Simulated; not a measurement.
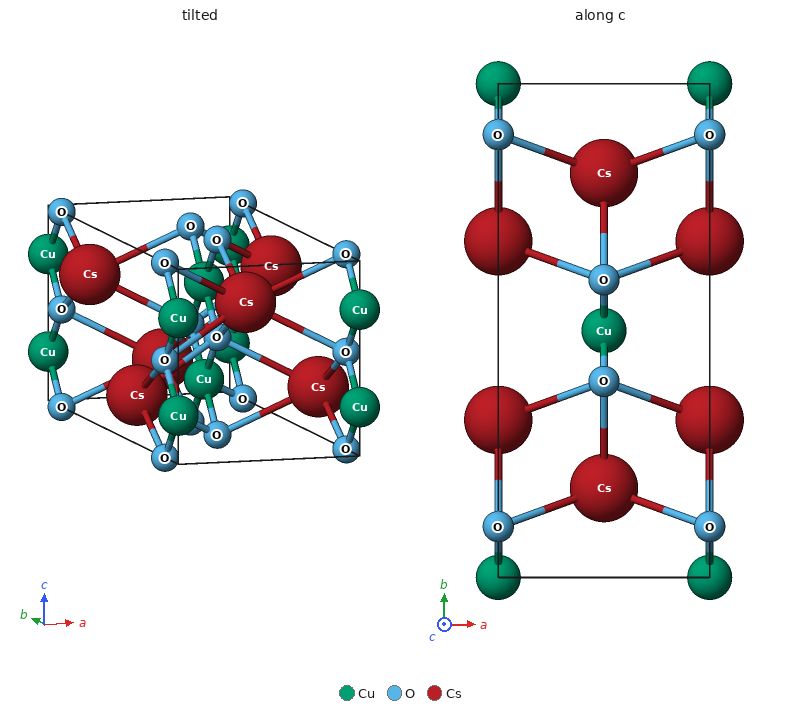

Ball-and-stick drawing of the structure, looking slightly off an axis and along the c axis. Thin lines show the conventional unit cell, with boundary atoms drawn in all their periodic places. Cell: a = 5.28 Å, b = 12.33 Å, c = 5.49 Å, α = 90.00°, β = 90.00°, γ = 90.00°.

About the cell: it is a structure as deposited in the Crystallography Open Database, scaled to 103.5 % of the listed volume, and it is unrelaxed. It went into a calculation with the program.

### Notes on the structure:

The formula is CsCuO$_{2}$. Space group: Cmcm (No. 63). Lattice: base-centred orthorhombic. Atoms per cell: 16 (4 Cs, 4 Cu, 8 O). Cu is linked to four O in a square planar arrangement at about 1.9 Å. O is linked to three Cs and two Cu in a distorted trigonal bipyramidal arrangement (about 3.0 to 3.1 Å to Cs, 1.9 Å to Cu). Each Cs has six O at about 3.0 to 3.1 Å. Not all metal-metal contacts are counted. With all bonds counted the structure is a three-dimensional framework. Leaving out the bonds to Cs, what remains is CuO2 chains along [001].

Level of theory and settings: unnamed code, DFT, PAW plane waves, r2SCAN+U, a plane-wave cutoff of 500 eV, k-points about 0.26 Å⁻¹ apart, cold smearing of 0.077 eV, U_eff = 1.24 eV on Cu d, no spin polarisation.

### What does the calculation say: metal or gapped?

A semiconductor at this level, with a gap of 1.29 eV on the k-mesh.

### Give the Bader charge of each element.

Cs +0.87 e; Cu +1.17 e; O -1.02 e.

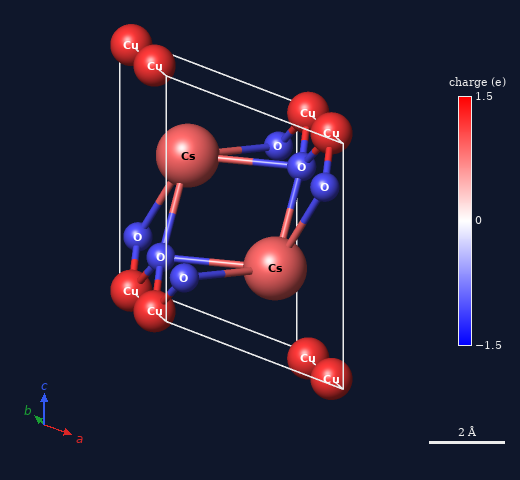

The atoms coloured by those charges. The run's cell of 8 atoms is drawn in a reduced setting, so axes and origin can differ from the first picture.

### Do the forces and the stress vanish for this geometry?

No. The largest force is 1.18 eV/Å, on O. The pressure is -3.4 GPa. The stress isn't hydrostatic: its largest component is 5.5 GPa in size.

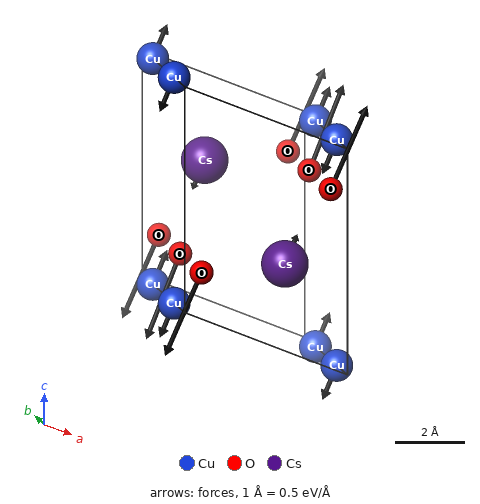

The forces as arrows. The run's cell of 8 atoms is drawn in a reduced setting, so axes and origin can differ from the first picture.

Timing: the run behind this (8 atoms in its input) took 1.8 min on one thread (processor not recorded). The command was `dft run input.yaml --threads 1 --pin off --max-ram 2560MiB --backend cpu --events-out ev --progress --plain --runs-dir out`. The program was a development build.
